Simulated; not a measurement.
The input:

```yaml
crystal:
  lattice:
    - [2.0273717651, 1.1705036343, 6.6343427726]
    - [-2.0273717651, 1.1705036343, 6.6343427726]
    - [0.0, -2.3410072687, 6.6343427726]
  atoms:
    - { symbol: In, position: [0.499753, 0.499753, 0.499753] }
    - { symbol: Ga, position: [0.999781, 0.999781, 0.999781] }
    - { symbol: P, position: [0.370042, 0.370042, 0.370042] }
    - { symbol: P, position: [0.880425, 0.880425, 0.880425] }
kpoints:
  mp_grid: { grid: [8, 8, 8] }
  band_path:
    path:
      - [0.0, 0.0, 0.0]
      - [0.5, 0.0, 0.0]
      - [0.5, 0.1874185951, -0.1874185951]
    npoints: 12
scf:
  occupations: { method: fermi_dirac, width: 0.05 }
hamiltonian:
  xc: pbesol
  pseudopotentials: { kind: all_electron, lapw: { basis_error: 0.002 } }
output:
  forces: true
  stress: true
  eigenvalues: true
```

System: InGaP₂, space group R3m (No. 160), 4 atoms in the primitive cell.

PBEsol, all-electron LAPW, no spin polarisation, no spin-orbit coupling, 8×8×8 k mesh.

Predict the main features of the band structure. The path is Γ–L–B1.

A semiconductor. The gap along this path is 0.48 eV and direct: both edges lie at Γ. Two bands meet at the valence-band top at Γ: it is doubly degenerate (spin aside). The next level lies only 0.18 eV lower. The top valence band spans 2.0 eV and the lowest conduction band 2.9 eV. The direct gaps are 3.52 eV at L, 0.48 eV at Γ and 4.34 eV at B1.

Spin-orbit coupling is left out, which matters for In. LDA, GGA and most meta-GGA functionals understate gaps. The cell comes from a database of computed structures, and whether it is the stable form of this composition wasn't checked. In reduced coordinates of the cell that was run, L is (0.5, 0, 0) and B1 is (0.5, 0.187, −0.187).

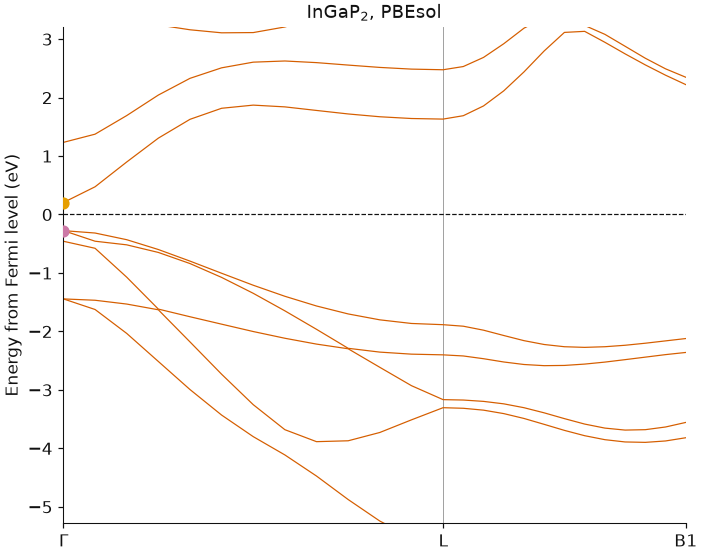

Band structure. Energies are counted from the Fermi level.

Time and hardware: the PBEsol band structure behind this (4 atoms in its input) needed 49 s (wall time) on 2 threads of Arm Neoverse V2, with a peak memory of 0.58 GiB. Launch command: `dft run input.yaml --threads 2 --pin off --max-ram 8192MiB --backend cpu --events-out ev --progress --plain --runs-dir out`. The host was shared with other jobs. The program was a development build.
